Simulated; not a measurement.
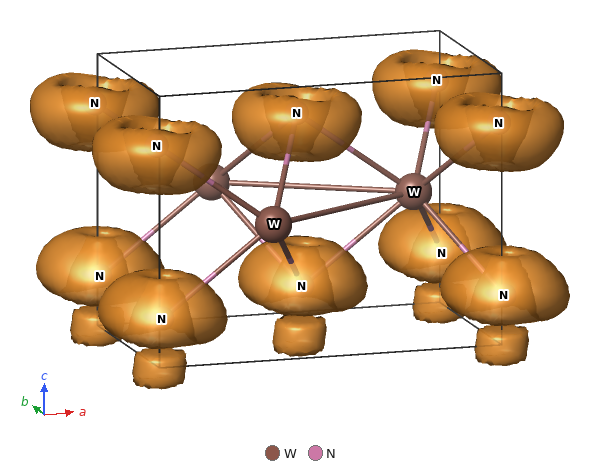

WN2. Isosurface of the ELF at 0.7 (orange), seen slightly off an axis. Only the valence region is drawn (cores and ρ < 0.01 e/Å³ removed). Sticks mark near contacts.

Space group Cm; a cell that goes back to a database of computed crystals (as listed there, or changed since), not necessarily the ambient phase; not relaxed (largest force 0.9 eV/Å); PAW files of the earlier set (soft_1).

These are results of DFT PBEsol, scalar-relativistic, plane waves, PAW, not measurements.

Core electrons are frozen (PAW), and the valence fields are smoothed inside the atomic spheres.

Input

```
crystal:
  lattice:
    - [2.8961621637, 0.0, 0.0]
    - [-1.4480810818, 2.5081500072, 0.0]
    - [0.0, 0.0, 3.889168795]
  atoms:
    - { symbol: W, position: [0.6666666667, 0.3333333333, 0.5] }
    - { symbol: "N", position: [0.9920259953, -0.0159480094, 0.8187769498] }
    - { symbol: "N", position: [1.0079740047, 0.0159480094, 0.1812230502] }
basis:
  ecutwfc: 520.0
kpoints:
  mp_grid: { grid: [12, 12, 8] }
hamiltonian:
  xc: pbesol
  pseudopotentials: { kind: paw, paw: { folder: soft_1 } }
scf:
  occupations: { method: gaussian, width: 0.05 }
output:
  forces: true
  stress: true
  eigenvalues: true
  write_density: true
  write_potential: true
  elf: true
  volumetric_format: npy
```

Run with:

```sh
dft run input.yaml --threads 1 --pin off --max-ram 2048MiB --backend cpu --events-out ev --progress --plain --runs-dir out
```

Below, planes, directions and counts refer to the conventional cell (a = 5.02 Å, b = 2.90 Å, c = 3.89 Å, α = 90.00°, β = 90.00°, γ = 90.00°).

### Describe the localisation domains.

The surface consists of two regions between bonded N–N atoms (shared pairs) and four regions wrapped around N (the valence shell of each), counted in one cell of 6 atoms. Regions shared between cells count once. Along the contacts the grid gives the following. N–N (1.41 Å): the ELF peaks at about 0.85 between the atoms, as expected for a covalent bond. W–N (2.05 Å): the ELF peaks at about 0.85 in the valence shell of N, 0.6 Å from its nucleus, and is about 0.30 at the midpoint.

### Metal or insulator at this level of theory?

It is gapped, with a Kohn–Sham gap of 1.1 eV at the computed k-points, an upper bound to the gap of this method.

The PBEsol single point behind this (3 atoms in its input) took 17 s of wall time on one thread of Intel Xeon Platinum 8488C (Sapphire Rapids), with a peak memory of 0.51 GiB. The host was shared with other jobs. The program was a development build.
